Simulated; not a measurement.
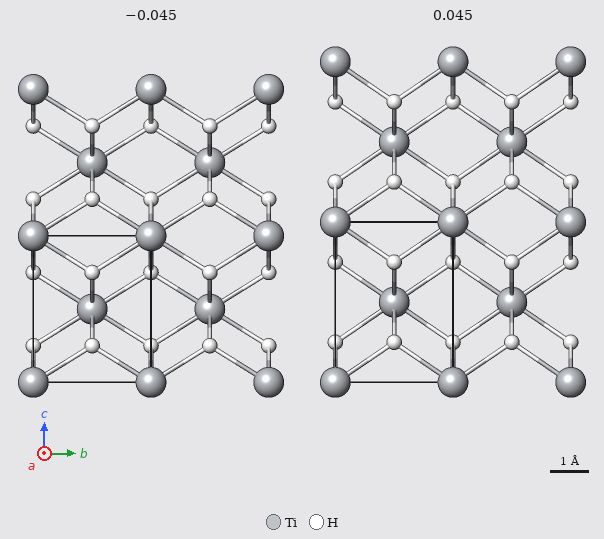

Crystalline TiH2 (set up in I4/mmm), under strain along c alone (the other axes held, atoms fixed by symmetry), with energies (extrapolated to zero smearing) counted from the relaxed crystal, which is the row at zero. The picture shows the first and the last member. The picture is a ball-and-stick view of the cell of the calculation, repeated 1 × 2 × 2 with one cell outlined, seen along the a axis.

Computed with an electronic-structure code: DFT PBEsol, scalar-relativistic, plane waves, PAW. Settings: plane-wave cutoff 420 eV; k-point mesh 12 × 12 × 8; occupations gaussian; smearing width 0.1 eV; no spin polarisation.

| strain | energy (meV/atom) | a (Å) | c (Å) |
| --- | --- | --- | --- |
| −0.045 | 7.43 | 3.176 | 3.953 |
| −0.03 | ? | ? | ? |
| −0.015 | 0.56 | 3.176 | 4.077 |
| 0.0 | 0.00 | 3.176 | 4.140 |
| 0.015 | 1.01 | 3.176 | 4.202 |
| 0.03 | 3.45 | 3.176 | 4.264 |
| 0.045 | 7.20 | 3.176 | 4.326 |

**Estimate the missing row from the others, and compare with the calculation.**

A parabola through three neighbouring rows (−0.045, −0.015, 0.0) gives, with Lagrange weights, (0.3333)(7.43) + (1.0000)(0.56) + (−0.3333)(0.00) = 3.04 meV/atom. The calculation gives 2.93 meV/atom (a = 3.176 Å, c = 4.015 Å). The estimate is 0.11 meV/atom too high. From the first member to the last: Ti–Ti 2.992 → 3.118 Å, H–Ti 1.871 → 1.921 Å.

The whole series:

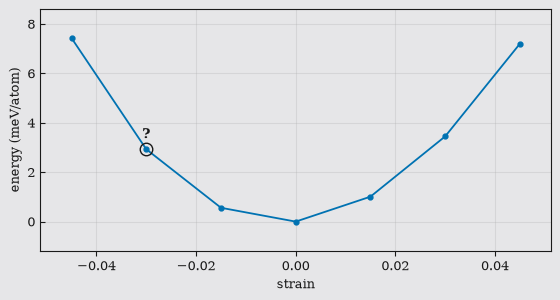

Time and hardware: 7 of the runs behind this (PBEsol single point; inputs of 6 atoms) took 4.3 to 4.6 s of wall time each (median 4.4 s), on one thread (processor not recorded). The program was a development build.
